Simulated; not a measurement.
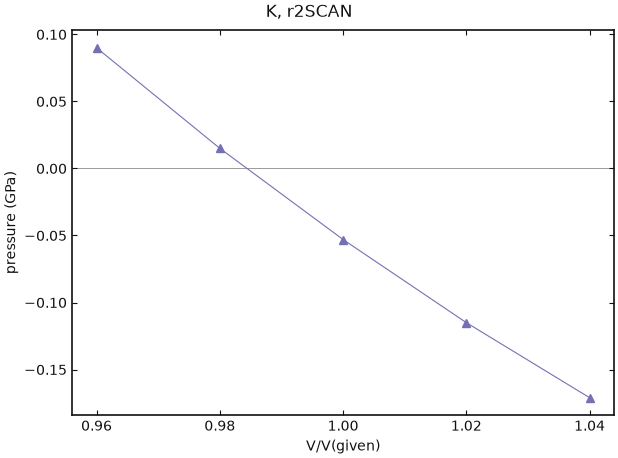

Plotted: pressure against V/V(given) for K, space group Fm-3m (No. 225).

Starting cell:
```yaml
crystal:
  lattice:
    - [0.00000, 3.39187, 3.39187]
    - [3.39187, 0.00000, 3.39187]
    - [3.39187, 3.39187, 0.00000]
  atoms:
    - { symbol: K, position: [0.00000, 0.00000, 0.00000] }
```

Method: periodic Kohn-Sham DFT of a crystal at fixed atoms, scaled to the stated factor times the given cell; pressure positive in compression. Level: r2SCAN.

| setting | value |
| --- | --- |
| method | frozen-core PAW |
| relativity | scalar |
| k mesh | 11×11×11 |
| occupations | Fermi–Dirac |
| smearing width | 0.05 eV |
| wave cutoff | 500 eV |
| PAW set | soft_2 |

V(given) is 78.05 Å³/atom.

Q: How does the pressure vary with V/V(given)?

A: It falls from 0.090 GPa at V/V(given) 0.96 to −0.171 GPa at 1.04, and changes sign near 0.98.

Q: What does the calculation give for the volume at zero pressure from a fit of the pressures?

A: 76.8 Å³/atom.

Q: What does the calculation give for the bulk modulus from that fit?

A: 3.45 GPa.

Note: PAW files made with PBE.

Time and hardware: 5 timed runs behind this took 3.8 to 12 s of wall time each (median 3.9 s), on one thread of Intel Xeon Platinum 8488C (Sapphire Rapids). Launch command: `dft run input.yaml --threads 1 --pin off --max-ram 2048MiB --backend cpu --events-out ev --progress --plain --runs-dir out`. The hosts were shared, and the program was a development build.
